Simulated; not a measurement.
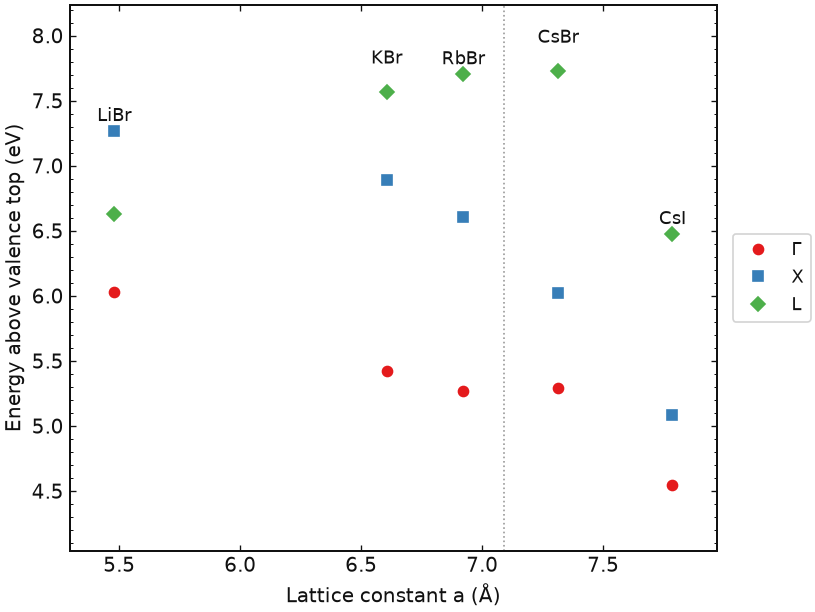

Lowest conduction level at each named k point, counted from the valence-band top at Γ, for six rocksalt crystals against the lattice constant, each in a cell relaxed with r2SCAN. All by the program with HSE06, with spin-orbit coupling, no moments; potentials: built-in PAW set.

| compound | a (Å) | k mesh | Γ (eV) | X (eV) | L (eV) |
| --- | --- | --- | --- | --- | --- |
| LiBr | 5.479 | 4×4×4 | 6.03 | 7.27 | 6.63 |
| KBr | 6.605 | 4×4×4 | 5.42 | 6.89 | 7.57 |
| RbBr | 6.922 | 4×4×4 | 5.27 | 6.60 | 7.70 |
| CsBr | 7.314 | 4×4×4 | 5.29 | 6.02 | 7.73 |
| CsI | 7.786 | 4×4×4 | 4.55 | 5.08 | 6.47 |

KI (a = 7.089 Å, dotted line) is left out. Estimate its value at Γ.

A straight line through the other values at Γ gives 5.16 eV. The run gives 4.60 eV at Γ, 5.60 eV at X and 6.14 eV at L, so the line misses by 0.56 eV: a straight line in the lattice constant doesn't capture this level.

With the valence top at Γ, which of these have their lowest conduction level there too?

LiBr, KBr, RbBr, KI, CsBr and CsI (direct among these points).

The PAW data sets were made with another functional. KBr, RbBr, KI, CsBr and CsI: the k mesh is thin for exact exchange. LiBr: the k mesh is coarse, so the values aren't converged, least of all with exact exchange. The usual form of CsBr is CsCl-type. The usual form of CsI is CsCl-type.

Time and hardware: 6 timed runs behind this (inputs of 2 atoms) took 38 s to 4.7 min of wall time each (median 99 s), on 2 threads of Arm Neoverse V1 (where recorded). Some hosts were shared with other jobs. The program was a development build.
